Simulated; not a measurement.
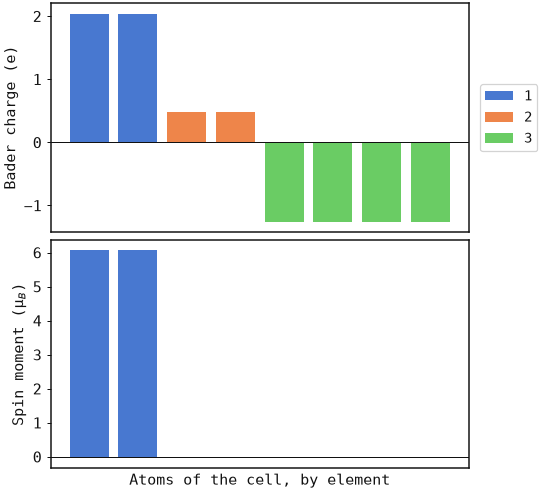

Bader charges of the atoms (positive: electrons lost), with their spin moments below.

Structure: EuCuO₂, space group R-3m (No. 166), 8 atoms in the cell, a database entry, rescaled.

Level of theory: DFT with PBE, PAW plane waves, Ueff = 5.51 eV on Cu d; Ueff = 4.92 eV on Eu f, spin-polarised, 3×5×6 k mesh, 420 eV cutoff, Fermi-Dirac smearing of 0.1 eV.

Q: Which number is which element?

A: 1 is Eu; 2 is Cu; 3 is O. The Bader charges are Eu +2.04 e, Cu +0.47 e and O −1.26 e.

The cell is at 9 GPa in this functional. Spin-orbit coupling is left out, which matters for Eu.

Time and hardware: the run behind this (8 atoms in its input) took 97 s of wall time on one thread (processor not recorded). The program was a development build.
